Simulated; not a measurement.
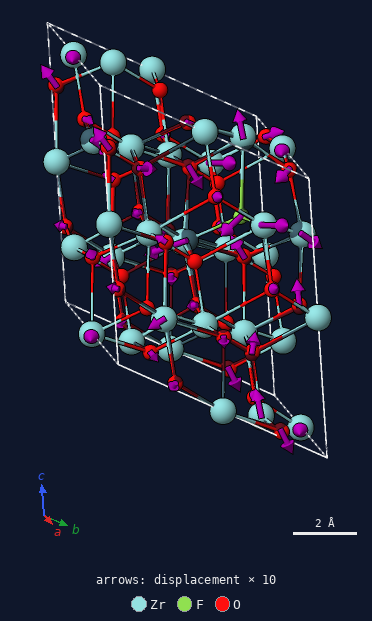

A relaxation of a defect cell of composition Zr16O31F. The starting structure is drawn faded, the final one solid; purple arrows show the displacements, 10 times their true length.

A ball-and-stick model of the cell of the calculation (origin shifted), seen slightly off an axis.

Case: F on a O site (d), charge +0, atoms relaxed at the host's cell.

Method: DFT PBE, scalar-relativistic, plane waves, PAW. Set-up: plane-wave cutoff 420 eV; k-point mesh 2 × 2 × 2; occupations gaussian; smearing width 0.01 eV; mesh shifted by (0.5, 0.5, 0.5); collinear spin; atoms relaxed in a fixed cell; force threshold 0.025 eV/Å; at most 45 steps.

### Which element moves most?

Zirconium: up to 0.18 Å, against 0.13 Å for fluorine.

### What happened in the run?

After 5 accepted moves (6 points after the start) the energy has fallen by 0.837 eV per cell of the calculation. The largest force component goes from 2.7 to 0.014 eV/Å. The line search rejected the trial step at point 3 of the run, counted from 0. The largest moves, 0.18 Å, are those of Zr atoms. By element the largest moves are Zr 0.18 Å, F 0.13 Å, O 0.10 Å. The lattice vectors keep their values. Among the contacts that change: F–Zr 2.431 → 2.615 Å, O–Zr 2.431 → 2.265 Å, O–Zr 2.431 → 2.298 Å, Zr–Zr 3.621 → 3.490 Å. Among the angles between lasting bonds that change: Zr–O–Zr 109.1° → 118.8°, Zr–O–Zr 121.3° → 130.1°, Zr–F–Zr 121.3° → 129.4°. Cost: 5.2 min on 4 threads of Intel(R) Xeon(R) Platinum 8488C (Sapphire Rapids), with other jobs on the host, peak memory 2.9 GiB.
